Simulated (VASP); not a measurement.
# A series of single points on LuBi

System: LuBi (Fm-3m, 2 atoms in the cell).
Method: Kohn-Sham DFT of a periodic cell, PBE, VASP PAW PBE potentials, recommended, no spin polarisation (VASP 6.6.1).

The 7 runs differ only in the geometry, by an even scaling of the cell at fixed fractional positions. The structure derives from a Materials Project entry.

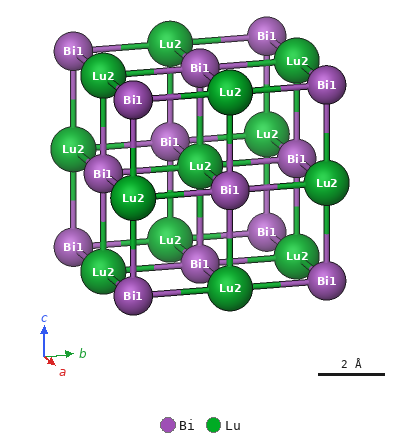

Figure 1. The structure of run 4 (ball-and-stick view of the cell 4 times as large as that of the calculation, set on its symmetry axes, seen slightly off an axis; atoms are numbered from 1 in the order of the input).

**INCAR of run 4**
```
SYSTEM = LuBi
PREC = Accurate ; ENCUT = 520
EDIFF = 1E-7 ; ISMEAR = -1
SIGMA = 0.05 ; LREAL = .FALSE.
LASPH = .TRUE. ; NELM = 60
ALGO = Normal ; ISIF = 2
LWAVE = .FALSE. ; LCHARG = .FALSE.
GGA = PE ; NBANDS = 27
```

**KPOINTS of run 4**
```
Automatic mesh
0
G
  8 8 8
  0 0 0
```

**POSCAR of run 4**
```
LuBi
1.0
    0.0000000000      3.1019669897      3.1019669897
    3.1019669897      0.0000000000      3.1019669897
    3.1019669897      3.1019669897      0.0000000000
Bi Lu
1 1
Direct
    0.0000000000      0.0000000000      0.0000000000
    0.5000000000      0.5000000000      0.5000000000
```

Command:
```bash
cat potpaw_PBE.64/Bi_d/POTCAR potpaw_PBE.64/Lu/POTCAR > POTCAR
mpirun -np 1 vasp_std > vasp.out
```

Lattice vectors (Å) and fractional positions of run 4:
```
   0.000000    3.101967    3.101967
   3.101967    0.000000    3.101967
   3.101967    3.101967    0.000000
Bi  0.000000  0.000000  0.000000
Lu  0.500000  0.500000  0.500000
```

Run 6 has the same physical settings and fractional positions; its lattice vectors (Å) are:
```
   0.000000    3.142787    3.142787
   3.142787    0.000000    3.142787
   3.142787    3.142787    0.000000
```

**Results, with one run withheld**

```csv
run,volume per atom (Å³),"free energy per atom, from the lowest run given (meV)",pressure (GPa)
1,28.057,35.54,5.16
2,28.654,19.02,3.63
3,29.251,7.93,2.24
4,29.848,1.76,0.97
5,30.445,0.00,−0.16
6,31.042,?,?
7,31.639,8.17,−2.12
```

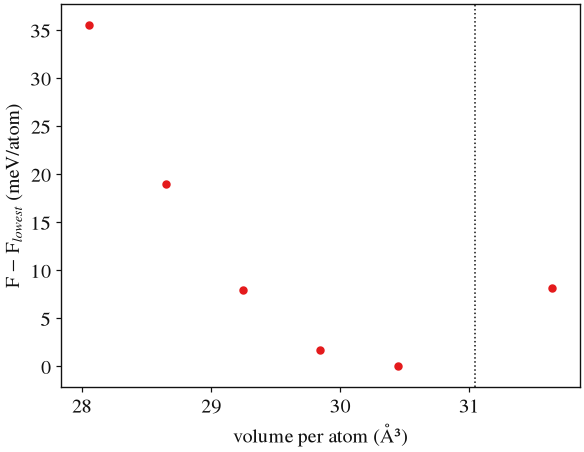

Figure 2. Free energy per atom of the runs given; the dotted line marks run 6.

Estimate the energy of run 6 from the others.

A cubic polynomial in V^(−2/3) (the Birch–Murnaghan form), fitted to the 6 runs given, misses them by at most 0.01 meV per atom. With x = V^(−2/3) − 0.10448 Å⁻², it reads F = 3.6514 + 4049 x + 1.121e+06 x² + 5.1865e+05 x³ (meV per atom). At run 6 it gives 2.27 meV per atom, and the run itself gives 2.27. The slope of the fit gives a pressure −dF/dV of −1.11 GPa there, and the run prints −1.18 GPa. The two needn't agree exactly: the fit is approximate, and the printed stress carries an error of its own. The fit has its minimum at 30.396 Å³ per atom, where V d²F/dV² gives 55.2 GPa: the bulk modulus at this level, since symmetry fixes the shape and the positions.

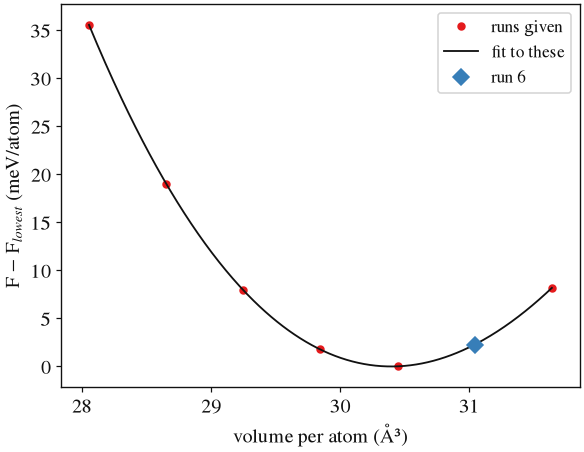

Figure 3. The fit and the withheld run.

**OSZICAR and lines of OUTCAR (run 6)**
```
N       E                     dE             d eps       ncg     rms          rms(c)
DAV:   1     0.290010444131E+03    0.29001E+03   -0.17851E+04  2112   0.438E+03
DAV:   2     0.234211735794E+02   -0.26659E+03   -0.26068E+03  1606   0.589E+02
DAV:   3    -0.757955415195E+01   -0.31001E+02   -0.30689E+02  1938   0.144E+02
DAV:   4    -0.100146484187E+02   -0.24351E+01   -0.24112E+01  2738   0.303E+01
DAV:   5    -0.100946061664E+02   -0.79958E-01   -0.79917E-01  2095   0.474E+00    0.554E+00
DAV:   6    -0.987389562709E+01    0.22071E+00   -0.49890E-01  2400   0.105E+01    0.281E+00
DAV:   7    -0.983255844265E+01    0.41337E-01   -0.22074E-01  2368   0.320E+00    0.562E-01
DAV:   8    -0.983286903492E+01   -0.31059E-03   -0.24646E-02  2429   0.181E+00    0.177E-01
DAV:   9    -0.983337654960E+01   -0.50751E-03   -0.10892E-03  2168   0.376E-01    0.738E-02
DAV:  10    -0.983353881520E+01   -0.16227E-03   -0.48059E-04  2432   0.205E-01    0.176E-02
DAV:  11    -0.983353493955E+01    0.38756E-05   -0.26682E-05  1930   0.353E-02    0.565E-03
DAV:  12    -0.983353472914E+01    0.21040E-06   -0.70439E-06  2350   0.279E-02    0.166E-03
DAV:  13    -0.983353459064E+01    0.13851E-06   -0.70471E-07  1749   0.803E-03    0.106E-03
DAV:  14    -0.983353447185E+01    0.11879E-06   -0.20675E-07  1475   0.341E-03    0.401E-04
DAV:  15    -0.983353445960E+01    0.12253E-07   -0.57174E-08  1016   0.338E-03
   1 F= -.98335345E+01 E0= -.98318882E+01  d E =-.329243E-02
[... from OUTCAR:]
  free energy    TOTEN  =        -9.83353446 eV
  energy without entropy =       -9.83024203  energy(sigma->0) =       -9.83188824
 E-fermi :   4.8856     XC(G=0): -10.1907     alpha+bet :-10.3093
  free  energy   TOTEN  =        -9.8335344596 eV
  energy  without entropy=       -9.8302420262  energy(sigma->0) =       -9.83188824
```

Notes: Spin–orbit coupling is left out, which matters for Bi.

Wall time of the runs with 2 atoms in the input: PBE equation of state (6 runs), 33 to 60 s each; PBE single point, 50 s. They ran on one MPI rank of Intel Xeon Platinum 8488C (Sapphire Rapids). The times give a sense of scale, and aren't a controlled comparison. The hosts were shared with other jobs, which can slow a run.
